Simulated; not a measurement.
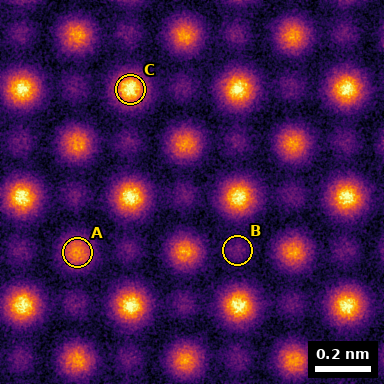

Integrated-DPC-like image of BaTiO3 (Amm2, No. 38) along [100]. Simulated as the projected potential of neutral atoms (B = 0.5 Å²) blurred by a 0.67 Å probe, the thin-sample limit of integrated differential phase contrast. The display is stretched by a gamma of 0.8; percentages refer to the linear signal. Shot noise was added. Model: the end point of a relaxation (final pressure about 6.1 GPa) with DFT, PAW plane waves, r2scan.

```
Ba Ti O
1.0
     3.94692    0.00000    0.00000
     0.00000    5.60779    0.00000
     0.00000    0.00000    5.62065
Ba Ti O
2 2 6
Direct
  0.00000 0.50000 0.49960
  0.00000 0.00000 0.99960
  0.50000 0.50000 0.01063
  0.50000 0.00000 0.51063
  0.00000 0.50000 0.98944
  0.50000 0.25314 0.23717
  0.50000 0.74686 0.23717
  0.00000 0.00000 0.48944
  0.50000 0.75314 0.73717
  0.50000 0.24686 0.73717
```

### Assign the marked columns.

A: Ti + O (1 Ti and 1 O per 3.95 Å along the beam; about 70 % of the brightest peak). B: O (1 O per 3.95 Å along the beam; about 20 % of the brightest peak). C: Ba (1 Ba per 3.95 Å along the beam; the brightest kind). Brightness is counted from the darkest point of the image.

The run behind this (10 atoms in its input) took 2.5 min (wall time) on 2 threads of Arm Neoverse V1. The command was `dft run input.yaml --threads 2 --pin off --max-ram 4096MiB --backend cpu --events-out ev --progress --plain --runs-dir out`. The host was shared with other jobs. The program was a development build.
